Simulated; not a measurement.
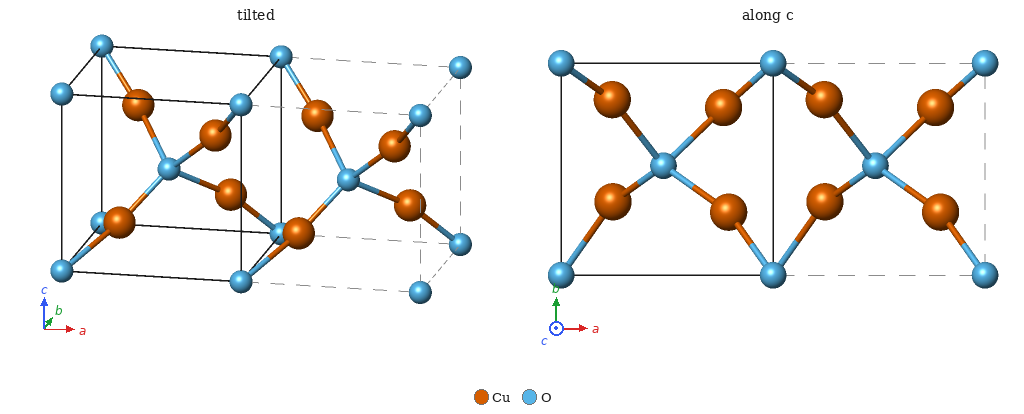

The image is a ball-and-stick drawing of a crystal, viewed slightly off an axis and along the c axis. A 2×1×1 array of cells is drawn; the unit cell has the solid edges.

Cu₂O, a = 4.22 Å, b = 4.22 Å, c = 4.22 Å, α = 90.00°, β = 90.00°, γ = 90.00°.

Method used: DFT PBEsol, scalar-relativistic, plane waves, PAW. It ran with a 420 eV plane-wave basis, Brillouin-zone sampling on an 8×8×8 mesh, Gaussian smearing of 0.05 eV, no spin polarisation.

Question: What is the band gap, if any?

Answer: A semiconductor at this level, with a gap of 0.38 eV on the k-mesh (the true edges may lie between mesh points, so the gap can be somewhat smaller).

Question: How far is the cell from zero pressure?

Answer: The computed pressure is 2.8 GPa (compressed: it would expand). The stress isn't hydrostatic: its largest component is 6.6 GPa.

Provenance: a structure as deposited in the Crystallography Open Database. The cell was then strained or its atoms displaced on purpose. It was run through an electronic-structure code as a DFT input.

At this level of theory the run's own cell isn't at rest (forces up to 4.5 eV/Å), so its distances can differ from those at equilibrium, the more so the softer the solid.

The PBEsol single point behind this (6 atoms in its input) took 87 s on 2 threads of Arm Neoverse V1, with a peak memory of 0.86 GiB. Command: `dft run input.yaml --threads 2 --pin off --max-ram 5120MiB --backend cpu --events-out ev --progress --plain --runs-dir out`. The host was shared, so the time is rough. The program was a development build.
